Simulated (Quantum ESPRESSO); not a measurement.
## Run report: Sb, projected density-of-states run (part 2 of 2)

Continued. System: Sb (1 atom in the cell). Method: Kohn-Sham DFT of a periodic cell, vdW-DF, JTH 2.0 PBE, no spin polarisation (Quantum ESPRESSO 7.5); cutoff 489.81 eV, 8×8×8 k-mesh, fermi-dirac of 0.05 eV. The structure derives from an entry of the Crystallography Open Database. The geometry was changed: volume scaled by 0.92.

Geometry of the input (Å; fractional positions):
```
3.0734  0.0000  0.0000
0.0000  3.0734  0.0000
0.0000  0.0000  3.0734
Sb 0.0000  0.0000  0.0000
```

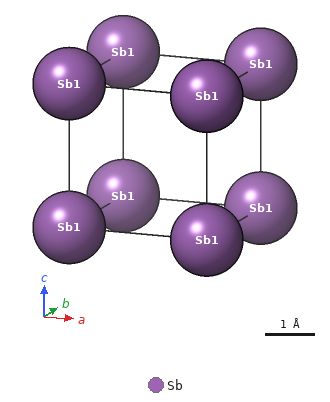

Fig. 1: The input geometry (spheres-only view of the cell of the calculation, seen slightly off an axis; atoms are numbered from 1 in the order of the input).

## Output, continued
```
   -18.6068 -18.5829 -18.4207 -18.4207 -18.4130  -1.6706  11.7726  14.2107
    14.2107  18.1704  19.0253  21.2847  28.5749

          k = 0.0000 0.0000 0.2500 (   719 PWs)   bands (ev):

   -18.6040 -18.5228 -18.4379 -18.4379 -18.4116  -1.0025   8.7007  14.8325
    14.8325  18.7381  19.7389  25.2138  25.8858

          k = 0.0000 0.0000 0.3750 (   711 PWs)   bands (ev):

   -18.6013 -18.4623 -18.4552 -18.4552 -18.4100  -0.0330   6.1783  15.6218
    15.6218  19.6260  20.7369  23.8000  23.8001

          k = 0.0000 0.0000-0.5000 (   708 PWs)   bands (ev):

   -18.6002 -18.4624 -18.4624 -18.4372 -18.4094   0.5892   5.0259  16.0360
    16.0360  20.3238  21.7149  22.4954  22.9507

          k = 0.0000 0.1250 0.1250 (   714 PWs)   bands (ev):

   -18.5938 -18.5696 -18.4280 -18.4201 -18.4199  -1.4405  11.8485  12.1532
    14.4379  18.7590  20.9120  21.7046  25.6528

          k = 0.0000 0.1250 0.2500 (   709 PWs)   bands (ev):

   -18.5868 -18.5137 -18.4459 -18.4372 -18.4185  -0.7723   8.9172  12.6428
    15.0621  19.3687  21.3674  23.0217  25.6240

          k = 0.0000 0.1250 0.3750 (   720 PWs)   bands (ev):

   -18.5838 -18.4640 -18.4545 -18.4537 -18.4171   0.1980   6.3964  13.4862
    15.8550  19.7971  20.4785  23.0667  23.9985

          k = 0.0000 0.1250-0.5000 (   714 PWs)   bands (ev):

   -18.5825 -18.4713 -18.4617 -18.4285 -18.4165   0.8215   5.2428  13.9699
    16.2716  19.0231  21.3476  22.3610  23.1476

          k = 0.0000 0.2500 0.2500 (   722 PWs)   bands (ev):

   -18.5611 -18.4761 -18.4655 -18.4361 -18.4356  -0.1030   9.3021   9.8140
    15.6925  19.1413  20.2581  25.7981  26.4350

          k = 0.0000 0.2500 0.3750 (   727 PWs)   bands (ev):

   -18.5502 -18.4849 -18.4529 -18.4343 -18.4233   0.8724   7.0034  10.4267
    16.4940  17.0741  21.1217  24.4290  24.5797

          k = 0.0000 0.2500-0.5000 (   712 PWs)   bands (ev):

   -18.5473 -18.4927 -18.4599 -18.4336 -18.3994   1.5038   5.8458  10.9056
    16.1407  16.9156  22.1953  22.9658  23.7332

          k = 0.0000 0.3750 0.3750 (   710 PWs)   bands (ev):

   -18.5294 -18.5055 -18.4513 -18.4510 -18.3794   1.8675   7.6377   8.0471
    14.8921  17.3026  22.1070  25.2739  25.8053

          k = 0.0000 0.3750-0.5000 (   710 PWs)   bands (ev):

   -18.5236 -18.5140 -18.4581 -18.4505 -18.3584   2.5276   6.6337   8.3081
    13.9788  17.7256  23.1866  23.7995  24.6650

          k = 0.0000-0.5000-0.5000 (   720 PWs)   bands (ev):

   -18.5230 -18.5167 -18.4576 -18.4576 -18.3384   3.2308   7.0633   7.0633
    13.0914  18.1456  24.9164  25.4523  25.4527

          k = 0.1250 0.1250 0.1250 (   712 PWs)   bands (ev):

   -18.5687 -18.5687 -18.4277 -18.4273 -18.4273  -1.2104  12.0675  12.0675
    12.5567  21.1031  21.1031  21.9686  25.5216

          k = 0.1250 0.1250 0.2500 (   715 PWs)   bands (ev):

   -18.5663 -18.5080 -18.4456 -18.4450 -18.4260  -0.5421   9.1333  12.6760
    13.0758  21.4356  21.5673  22.8525  23.5355

          k = 0.1250 0.1250 0.3750 (   716 PWs)   bands (ev):

   -18.5640 -18.4635 -18.4628 -18.4470 -18.4244   0.4290   6.6142  13.4725
    13.9798  19.8331  20.4821  22.6813  24.2218

          k = 0.1250 0.1250-0.5000 (   712 PWs)   bands (ev):

   -18.5629 -18.4708 -18.4702 -18.4241 -18.4212   1.0539   5.4595  13.9090
    14.5305  18.9142  19.6433  23.2022  25.1322

          k = 0.1250 0.2500 0.2500 (   715 PWs)   bands (ev):

   -18.5355 -18.4753 -18.4647 -18.4440 -18.4433   0.1274   9.5176  10.0254
    13.5349  19.5103  22.0428  23.2859  23.8658

          k = 0.1250 0.2500 0.3750 (   720 PWs)   bands (ev):

   -18.5257 -18.4840 -18.4614 -18.4421 -18.4211   1.1038   7.2201  10.6357
    14.3966  17.3114  20.8189  23.4134  24.7266

          k = 0.1250 0.2500-0.5000 (   710 PWs)   bands (ev):

   -18.5235 -18.4918 -18.4687 -18.4414 -18.3966   1.7368   6.0616  11.1096
    14.9187  16.3361  19.9528  23.9260  25.5203

          k = 0.1250 0.3750 0.3750 (   711 PWs)   bands (ev):

   -18.5050 -18.5029 -18.4597 -18.4595 -18.3788   2.1002   7.8511   8.2639
    15.0016  15.3800  21.5546  21.9362  25.2723

          k = 0.1250 0.3750-0.5000 (   716 PWs)   bands (ev):

   -18.5131 -18.4976 -18.4669 -18.4589 -18.3577   2.7622   6.8477   8.5217
    14.1906  15.7691  20.8552  22.3426  26.2362

          k = 0.1250-0.5000-0.5000 (   708 PWs)   bands (ev):

   -18.5218 -18.4904 -18.4661 -18.4661 -18.3379   3.4684   7.2759   7.2759
    13.3074  16.2550  21.4816  21.4816  24.6272

          k = 0.2500 0.2500 0.2500 (   729 PWs)   bands (ev):

   -18.4739 -18.4739 -18.4640 -18.4621 -18.4621   0.7982  10.1144  10.1144
    11.0393  19.7293  20.4511  20.4511  26.6416

          k = 0.2500 0.2500 0.3750 (   714 PWs)   bands (ev):

   -18.4826 -18.4815 -18.4712 -18.4611 -18.4108   1.7804   7.8216  10.8874
    11.7263  17.6174  18.3345  21.1781  26.1494

          k = 0.2500 0.2500-0.5000 (   706 PWs)   bands (ev):

   -18.4904 -18.4891 -18.4707 -18.4603 -18.3847   2.4222   6.6600  11.3039
    12.2958  16.5711  17.4709  21.7964  25.0976

          k = 0.2500 0.3750 0.3750 (   709 PWs)   bands (ev):

   -18.5023 -18.4801 -18.4797 -18.4400 -18.3774   2.7838   8.4388   8.8585
    12.2300  15.7311  18.8192  19.1180  23.8953

          k = 0.2500 0.3750-0.5000 (   712 PWs)   bands (ev):

   -18.5107 -18.4877 -18.4791 -18.4348 -18.3557   3.4568   7.4384   9.1050
    12.7243  14.8048  18.0296  19.6036  22.8043

          k = 0.2500-0.5000-0.5000 (   708 PWs)   bands (ev):

   -18.5194 -18.4868 -18.4868 -18.4265 -18.3368   4.1784   7.8601   7.8601
    13.1789  13.9465  18.6717  18.6717  21.6871

          k = 0.3750 0.3750 0.3750 (   699 PWs)   bands (ev):

   -18.5006 -18.4997 -18.4997 -18.3760 -18.3760   3.8121   9.1895   9.1895
    10.1442  16.2338  17.0228  17.0228  21.5825

          k = 0.3750 0.3750-0.5000 (   692 PWs)   bands (ev):

   -18.5087 -18.5080 -18.4990 -18.3754 -18.3493   4.5245   8.1976   9.5860
    10.3660  15.5037  16.1781  17.4648  20.4563

          k = 0.3750-0.5000-0.5000 (   696 PWs)   bands (ev):

   -18.5169 -18.5074 -18.5074 -18.3620 -18.3356   5.3035   8.6022   8.6022
    10.4433  14.9477  16.5865  16.5865  19.2831

          k =-0.5000-0.5000-0.5000 (   720 PWs)   bands (ev):

   -18.5161 -18.5161 -18.5161 -18.3354 -18.3354   6.1966   8.9914   8.9914
     8.9914  15.7495  15.7495  15.7495  18.0119

     the Fermi energy is    10.6449 ev

!    total energy              =    -480.36402687 Ry
     total all-electron energy =      -480.364027 Ry
     estimated scf accuracy    <          1.9E-10 Ry
     smearing contrib. (-TS)   =      -0.00053214 Ry
     internal energy E=F+TS    =    -480.36349474 Ry

     The total energy is F=E-TS. E is the sum of the following terms:
     one-electron contribution =     -72.46412653 Ry
     hartree contribution      =      46.51485626 Ry
     xc contribution           =     -19.81726917 Ry
     ewald contribution        =    -109.91884724 Ry
     one-center paw contrib.   =    -324.67810806 Ry

     convergence has been achieved in   8 iterations

     Forces acting on atoms (cartesian axes, Ry/au):

     atom    1 type  1   force =     0.00000000    0.00000000    0.00000000

     Total force =     0.000000     Total SCF correction =     0.000000

     Computing stress (Cartesian axis) and pressure

          total   stress  (Ry/bohr**3)                   (kbar)     P=       55.27
   0.00037574   0.00000000   0.00000000           55.27        0.00        0.00
   0.00000000   0.00037574   0.00000000            0.00       55.27        0.00
   0.00000000   0.00000000   0.00037574            0.00        0.00       55.27

=------------------------------------------------------------------------------=
   JOB DONE.
=------------------------------------------------------------------------------=
```

## File projwfc.out
```
This program is part of the open-source Quantum ESPRESSO suite
     for quantum simulation of materials; please cite
         "P. Giannozzi et al., J. Phys.:Condens. Matter 21 395502 (2009);
         "P. Giannozzi et al., J. Phys.:Condens. Matter 29 465901 (2017);
         "P. Giannozzi et al., J. Chem. Phys. 152 154105 (2020);
          URL
     in publications or presentations arising from this work. More details at

     ./tmp/pwscf.save/
     file Sb.GGA_PBE-JTH.UPF: wavefunction(s)  0S 0P 4D 0D renormalized

     IMPORTANT: XC functional enforced from input :
     Exchange-correlation= VDW-DF
                           (   1   4   4   0   1   0   0)
     Any further DFT definition will be discarded
     Please, verify this is what you really want

     G-vector sticks info
     --------------------
     sticks:   dense  smooth     PW     G-vecs:    dense   smooth      PW
     Sum         577     385    137                10443     5743    1141

     Using Slab Decomposition

     %%%%%%%%%%%%%%%%%%%%%%%%%%%%%%%%%%%%%%%%%%%%%%%%%%%%%%%%%%%%%%%%%%%%%%%%
     %                                                                      %
     % You are using vdW-DF, which was implemented by the Thonhauser group. %
     % Please cite the following two papers that made this development      %
     % possible and the two reviews that describe the various versions:     %
     %                                                                      %
     %   T. Thonhauser et al., PRL 115, 136402 (2015).                      %
     %   T. Thonhauser et al., PRB 76, 125112 (2007).                       %
     %   K. Berland et al., Rep. Prog. Phys. 78, 066501 (2015).             %
     %   D.C. Langreth et al., J. Phys.: Condens. Matter 21, 084203 (2009). %
     %                                                                      %
     % If you are calculating stress with vdW-DF, please also cite:         %
     %                                                                      %
     %   R. Sabatini et al., J. Phys.: Condens. Matter 24, 424209 (2012).   %
     %                                                                      %
     %%%%%%%%%%%%%%%%%%%%%%%%%%%%%%%%%%%%%%%%%%%%%%%%%%%%%%%%%%%%%%%%%%%%%%%%

     %%%%%%%%%%%%%%%%%%%%%%%%%%%%%%%%%%%%%%%%%%%%%%%%%%%%%%%%%%%%%%%%%%%%%%%%
     %                                                                      %
     %  vdW-DF NEWS:                                                        %
     %                                                                      %
     %  * vdW-DF3 is now available. DOI: 10.1021/acs.jctc.0c00471           %
     %    use with input_dft = 'vdW-DF3-opt1' or 'vdW-DF3-opt2'             %
     %                                                                      %
     %  * Unscreened and range-separated hybrid vdW-DF-cx functionals       %
     %    DOI: 10.1063/1.4986522 and 10.1088/1361-648X/ac2ad2               %
     %    use with input_dft = 'vdW-DF-cx0'    and 'vdW-DF-ahcx'            %
     %  * Unscreened and range-separated hybrid vdW-DF2-b86r functionals    %
     %    DOI: 10.1063/1.4986522 and DOI: 10.1103/PhysRevX.12.041003        %
     %    use with input_dft = 'vdW-DF2-br0' and 'vdW-DF2-ahbr'             %
     %                                                                      %
     %%%%%%%%%%%%%%%%%%%%%%%%%%%%%%%%%%%%%%%%%%%%%%%%%%%%%%%%%%%%%%%%%%%%%%%%

     Optimized tetrahedron method (read from file)
     [opt_tetra]  Optimized tetrahedron method is used.

     Calling projwave ....

  Problem Sizes
  natomwfc =           18
  nbnd     =           13
  nkstot   =           84
  npwx     =          739
  nkb      =           18

     Atomic states used for projection
     (read from pseudopotential files):

     state #   1: atom   1 (Sb ), wfc  1 (l=0 m= 1)
     state #   2: atom   1 (Sb ), wfc  2 (l=0 m= 1)
     state #   3: atom   1 (Sb ), wfc  3 (l=1 m= 1)
     state #   4: atom   1 (Sb ), wfc  3 (l=1 m= 2)
     state #   5: atom   1 (Sb ), wfc  3 (l=1 m= 3)
     state #   6: atom   1 (Sb ), wfc  4 (l=1 m= 1)
     state #   7: atom   1 (Sb ), wfc  4 (l=1 m= 2)
     state #   8: atom   1 (Sb ), wfc  4 (l=1 m= 3)
     state #   9: atom   1 (Sb ), wfc  5 (l=2 m= 1)
     state #  10: atom   1 (Sb ), wfc  5 (l=2 m= 2)
     state #  11: atom   1 (Sb ), wfc  5 (l=2 m= 3)
     state #  12: atom   1 (Sb ), wfc  5 (l=2 m= 4)
     state #  13: atom   1 (Sb ), wfc  5 (l=2 m= 5)
     state #  14: atom   1 (Sb ), wfc  6 (l=2 m= 1)
     state #  15: atom   1 (Sb ), wfc  6 (l=2 m= 2)
     state #  16: atom   1 (Sb ), wfc  6 (l=2 m= 3)
     state #  17: atom   1 (Sb ), wfc  6 (l=2 m= 4)
     state #  18: atom   1 (Sb ), wfc  6 (l=2 m= 5)

[... projections at each k point ...]
Lowdin Charges:

     Atom #   1: total charge =  14.9924, s =  1.4909,
     Atom #   1: total charge =  14.9924, p =  2.8324, pz=  0.9441, px=  0.9441, py=  0.9441,
     Atom #   1: total charge =  14.9924, d = 10.6692, dz2=  2.2459, dxz=  2.0591, dyz=  2.0591, dx2-y2=  2.2459, dxy=  2.0591,
     Spilling Parameter:   0.0005

=------------------------------------------------------------------------------=
   JOB DONE.
=------------------------------------------------------------------------------=
```

## Summary

- outcome: converged
- space group (tolerance 0.01 Å): Pm-3m (221)
- electrons treated: 15
- free energy: −6535.6855 eV
- Fermi energy: 10.645 eV
- gap on the k-point mesh: none (metallic)
- pressure: 5.53 GPa
- largest force (length of the vector): under 0.001 eV/Å
- hardware: 1 thread of Arm Neoverse V1, 24 GiB of memory available, shared host
- wall time: 3.3 min
- peak memory: 0.07 GiB

## Remarks

Also noted for this run: potentials made for another functional. Notes on the run: eigenvalues not converged. Points of doubt noted for this run: potentials made for another functional. The cell is under a pressure of 5.5 GPa at this level, so it is not at its volume of zero pressure.
